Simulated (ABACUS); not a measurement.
# Electronic-structure run of BeS (part 2 of 2)

Continued. System: BeS (F-43m, 2 atoms in the cell). Method: Kohn-Sham DFT of a periodic cell, PBEsol, PseudoDojo NC SR 0.5 PBE standard, no spin polarisation (ABACUS 3.10.1); cutoff 1210.91 eV, 7×7×7 k-mesh, fermi-dirac of 0.05 eV. The structure derives from an entry of the Crystallography Open Database.

Geometry of the input (Å; fractional positions):
```
0.0000  2.4250  2.4250
2.4250  0.0000  2.4250
2.4250  2.4250  0.0000
S  0.7500  0.7500  0.7500
Be 0.0000  0.0000  0.0000
```

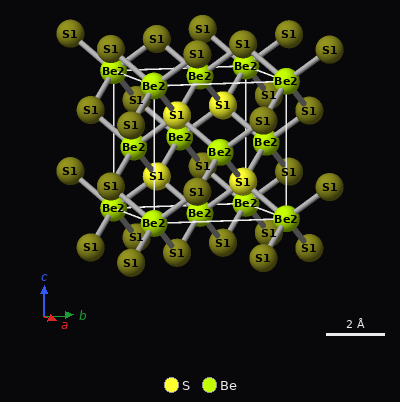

Fig. 1: The input geometry (ball-and-stick view of the cell 4 times as large as that of the calculation, set on its symmetry axes, seen slightly off an axis; neighbours outside the cell are drawn fainter; atoms are numbered from 1 in the order of the input). An atom can appear more than once, as a periodic image.

Output, continued:
```
           k-point number in this process = 5
       minimum distributed K point number = 5
[... stars of the k points ...]

[... K-POINTS CARTESIAN COORDINATES: 5 rows ...]

[... K-POINTS DIRECT COORDINATES: 5 rows ...]

 SETUP PLANE WAVES FOR WAVE FUNCTIONS
     energy cutoff for wavefunc (unit:Ry) = 89
              fft grid for wave functions = [ 40, 40, 40 ]
                    number of plane waves = 3143
                         number of sticks = 283

 PARALLEL PW FOR WAVE FUNCTIONS
     PROC   COLUMNS(POT)             PW
        1            283           3143
 --------------- sum -------------------
        1            283           3143

 SETUP NONLOCAL PSEUDOPOTENTIALS IN PLANE WAVE BASIS
 S non-local projectors:
 projector 1 L=0
 projector 2 L=0
 projector 3 L=1
 projector 4 L=1
 projector 5 L=2
 projector 6 L=2
 Be non-local projectors:
 projector 1 L=0
 projector 2 L=0
 projector 3 L=1
 projector 4 L=1
      TOTAL NUMBER OF NONLOCAL PROJECTORS = 26

 Init Non-Local PseudoPotential table :
 Init Non-Local-Pseudopotential done.

                                     npwx = 2738

 Make real space PAO into reciprocal space.
       max mesh points in Pseudopotential = 701
     dq(describe PAO in reciprocal space) = 0.01
                                    max q = 1136

 number of pseudo atomic orbitals for S is 2
WARNING: norm of atomic wavefunction # 1 of atomic type S is 0.999996, renormalized
WARNING: norm of atomic wavefunction # 2 of atomic type S is 0.999693, renormalized

 number of pseudo atomic orbitals for Be is 2
WARNING: norm of atomic wavefunction # 2 of atomic type Be is 0.998117, renormalized

 -------------------------------------------
 SELF-CONSISTENT
 -------------------------------------------
                                 init_chg = atomic

 PW ALGORITHM --------------- ION=   1  ELEC=   1--------------------------------
 Notice: Threshold on eigenvalues was too large.
 hsover_error=0.1 > DRHO=0.0396732
 Origin diag ethr = 0.01
 New diag ethr = 0.000396732

 Density error is 0.0396617601405
                          Error Threshold = 0.000396732096838
----------------------------------------------------------
     Energy           Rydberg                 eV
----------------------------------------------------------
 E_KohnSham     -49.8999900831       -678.9241952734
 E_Harris       -49.5216342853       -673.7764005517
 E_Fermi        0.5146582960         7.0022853489
----------------------------------------------------------

 PW ALGORITHM --------------- ION=   1  ELEC=   2--------------------------------

 Density error is 0.00271628328318
                          Error Threshold = 0.000396617601405
----------------------------------------------------------
     Energy           Rydberg                 eV
----------------------------------------------------------
 E_KohnSham     -49.9020048863       -678.9516080777
 E_Harris       -49.8140948276       -677.7555303672
 E_Fermi        0.5319322765         7.2373099111
----------------------------------------------------------

 PW ALGORITHM --------------- ION=   1  ELEC=   3--------------------------------

 Density error is 0.000135523564542
                          Error Threshold = 2.71628328318e-05
----------------------------------------------------------
     Energy           Rydberg                 eV
----------------------------------------------------------
 E_KohnSham     -49.9022065724       -678.9543521572
 E_Harris       -49.8888700911       -678.7729000211
 E_Fermi        0.5369502536         7.3055829912
----------------------------------------------------------

 PW ALGORITHM --------------- ION=   1  ELEC=   4--------------------------------

 Density error is 6.15354235555e-06
                          Error Threshold = 1.35523564542e-06
----------------------------------------------------------
     Energy           Rydberg                 eV
----------------------------------------------------------
 E_KohnSham     -49.9022260662       -678.9546173848
 E_Harris       -49.9013313914       -678.9424447100
 E_Fermi        0.5387464735         7.3300218167
----------------------------------------------------------

 PW ALGORITHM --------------- ION=   1  ELEC=   5--------------------------------

 Density error is 4.99706111262e-08
                          Error Threshold = 6.15354235555e-08
----------------------------------------------------------
     Energy           Rydberg                 eV
----------------------------------------------------------
 E_KohnSham     -49.9022267218       -678.9546263042
 E_Harris       -49.9016563420       -678.9468658884
 E_Fermi        0.5394905616         7.3401456544
----------------------------------------------------------

 PW ALGORITHM --------------- ION=   1  ELEC=   6--------------------------------

 Density error is 4.07401211801e-09
                          Error Threshold = 4.99706111262e-10
----------------------------------------------------------
     Energy           Rydberg                 eV
----------------------------------------------------------
 E_KohnSham     -49.9022267464       -678.9546266391
 E_KS(sigma->0) -49.9022267464       -678.9546266391
 E_Harris       -49.9023014253       -678.9556426969
 E_band         -13.4483019473       -182.9735349081
 E_one_elec     -16.1816568963       -220.1627368709
 E_Hartree      7.5144896676         102.2398770409
 E_xc           -11.0222317225       -149.9651561023
 E_Ewald        -30.2128277951       -411.0666107067
 E_entropy(-TS) -0.0000000000        -0.0000000000
 E_descf        0.0000000000         0.0000000000
 E_exx          0.0000000000         0.0000000000
 E_Fermi        0.5396014960         7.3416549950
----------------------------------------------------------

 charge density convergence is achieved
 final etot is -678.95462664 eV
 EFERMI = 7.341654995 eV

 STATE ENERGY(eV) AND OCCUPATIONS    NSPIN == 1
 1/5 kpoint (Cartesian) = 0.0000 0.0000 0.0000 (2733 pws)
       1       -92.8306     0.00583090
       2       -8.20824     0.00583090
       3        5.52275     0.00583090
       4        5.52275     0.00583090
       5        5.52275     0.00583090
       6        11.1189    9.06347e-36
       7        11.1189    9.06347e-36
       8        11.1189    9.06347e-36
       9        11.2219    1.15409e-36
      10        18.1130        0.00000
      11        18.1130        0.00000
      12        20.2392        0.00000
      13        21.8663        0.00000
      14        21.8663        0.00000
      15        21.8663        0.00000

 2/5 kpoint (Cartesian) = 0.029455 0.029455 0.029455 (2719 pws)
       1       -92.8306      0.0466472
       2       -7.97587      0.0466472
       3        4.00461      0.0466472
       4        5.26803      0.0466472
       5        5.26803      0.0466472
       6        11.0008    7.68655e-34
       7        11.5655    9.57130e-39
       8        11.5655    9.57130e-39
       9        12.8630    5.13607e-50
      10        17.3210    9.75178e-89
      11        17.3210    9.75178e-89
      12        19.9716        0.00000
      13        22.0719        0.00000
      14        23.7240        0.00000
      15        23.7240        0.00000

 3/5 kpoint (Cartesian) = 0.058910 0.058910 0.058910 (2728 pws)
       1       -92.8305      0.0466472
       2       -7.35631      0.0466472
       3        1.59244      0.0466472
       4        4.81196      0.0466472
       5        4.81196      0.0466472
       6        10.9414    2.52291e-33
       7        12.0766    3.48105e-43
       8        12.0766    3.48105e-43
       9        15.1860    3.41823e-70
      10        17.4307        0.00000
      11        17.4307        0.00000
      12        19.5197        0.00000
      13        23.1392        0.00000
      14        26.3149        0.00000
      15        26.3149        0.00000

 4/5 kpoint (Cartesian) = 0.088365 0.088365 0.088365 (2737 pws)
       1       -92.8305      0.0466472
       2       -6.69428      0.0466472
       3     -0.0931896      0.0466472
       4        4.51944      0.0466472
       5        4.51944      0.0466472
       6        10.8896    7.10320e-33
       7        12.0110    1.29258e-42
       8        12.0110    1.29258e-42
       9        16.3935    1.11035e-80
      10        19.4279        0.00000
      11        19.4279        0.00000
      12        20.1664        0.00000
      13        22.7116        0.00000
      14        23.7872        0.00000
      15        23.7872        0.00000

 5/5 kpoint (Cartesian) = 0.0000 0.0000 0.058910 (2738 pws)
       1       -92.8306      0.0349854
       2       -7.89855      0.0349854
       3        4.29677      0.0349854
       4        4.77897      0.0349854
       5        4.77897      0.0349854
       6        10.5394    5.87327e-30
       7        12.3313    1.60000e-45
       8        12.3313    1.60000e-45
       9        12.5409    2.41918e-47
      10        15.9420    6.95760e-77
      11        18.5394        0.00000
      12        21.0019        0.00000
      13        22.7338        0.00000
      14        22.7338        0.00000
      15        23.6692        0.00000

------------------------------------------------------------------------------------------
 TOTAL-FORCE (eV/Angstrom)
------------------------------------------------------------------------------------------
                        S1         0.0000000000         0.0000000000         0.0000000000
                       Be1         0.0000000000         0.0000000000         0.0000000000
------------------------------------------------------------------------------------------

----------------------------------------------------------------
 TOTAL-STRESS (KBAR)
----------------------------------------------------------------
        -1.9479850965         0.0000000000        -0.0000000000
         0.0000000000        -1.9479850965        -0.0000000000
         0.0000000000        -0.0000000000        -1.9479850965
----------------------------------------------------------------
 TOTAL-PRESSURE: -1.947985 KBAR

 --------------------------------------------
 !FINAL_ETOT_IS -678.9546266391139397 eV
 --------------------------------------------
```

Summary:

```json
{"quantity": "outcome", "value": "converged"}
{"quantity": "space group (tolerance 0.01 Å)", "value": "F-43m (216)"}
{"quantity": "electrons treated", "value": "10"}
{"quantity": "free energy", "value": "−678.9546 eV"}
{"quantity": "Fermi energy", "value": "7.342 eV"}
{"quantity": "gap on the k-point mesh", "value": "3.08 eV"}
{"quantity": "pressure", "value": "−0.19 GPa"}
{"quantity": "largest force (length of the vector)", "value": "under 0.001 eV/Å"}
```

Hardware used: 4 MPI ranks of Intel Xeon 6975P-C (Granite Rapids). The host was shared with other jobs.
